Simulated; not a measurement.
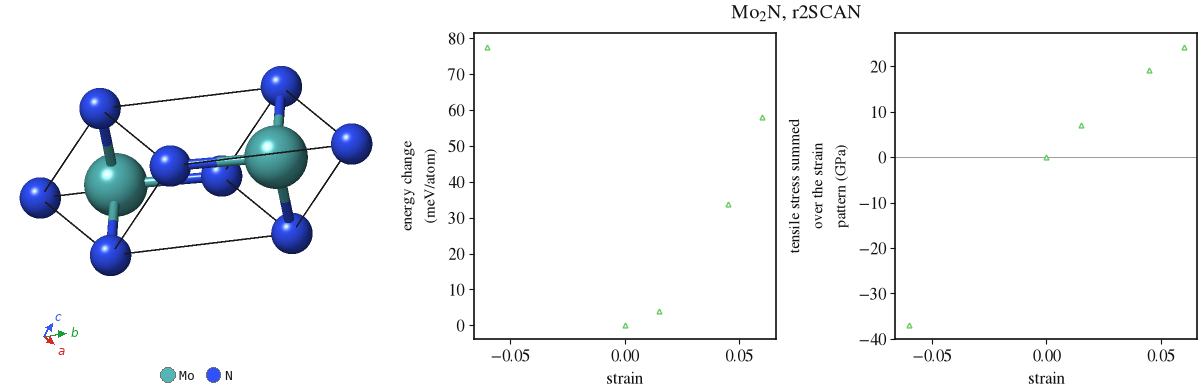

The plot gives the computed energy change and tensile stress summed over the strain pattern against strain for Mo₂N, space group R-3m (No. 166). The cell is drawn beside the plot.

Starting cell:
```
CELL_PARAMETERS angstrom
1.44029 0.83155 4.99083
-1.44029 0.83155 4.99083
0.00000 -1.66310 4.99083
ATOMIC_POSITIONS crystal
Mo 0.24283 0.24283 0.24283
Mo 0.75717 0.75717 0.75717
N 0.00000 0.00000 0.00000
```

Calculation: homogeneous strain of a crystal along one Voigt pattern with engineering shear, fractional coordinates fixed, by plane-wave density functional theory with PAW datasets, free energies less that of the undisturbed cell; scalar-relativistic. Level: r2SCAN, no spin polarisation.

```csv
setting,value
wave cutoff,500 eV
k mesh,18×18×18
occupations,Gaussian
smearing width,0.15 eV
k shift,"(0, 0, 0) (mesh steps)"
start,relaxed
strain pattern,"(1, 0, 0, 0, 0, 0) (xx yy zz yz xz xy with engineering shear)"
```

The point at strain −0.030 is left out of the plot. What does the calculation give there?

```csv
strain,energy change (meV/atom),tensile stress summed over the strain pattern (GPa)
-0.030,18.11,-16.8
```

Limits of the calculation: no spin polarisation, a magnetic state may lie lower.

Timing: 6 of the runs behind this (r2SCAN single point; inputs of 3 atoms) needed 49 s to 2 min of wall time each (median 94 s), on one thread of Intel Xeon Platinum 8488C (Sapphire Rapids). Launch command: `dft run input.yaml --threads 1 --pin off --max-ram 2560MiB --backend cpu --events-out ev --progress --plain --runs-dir out`. The hosts were shared, and the program was a development build.
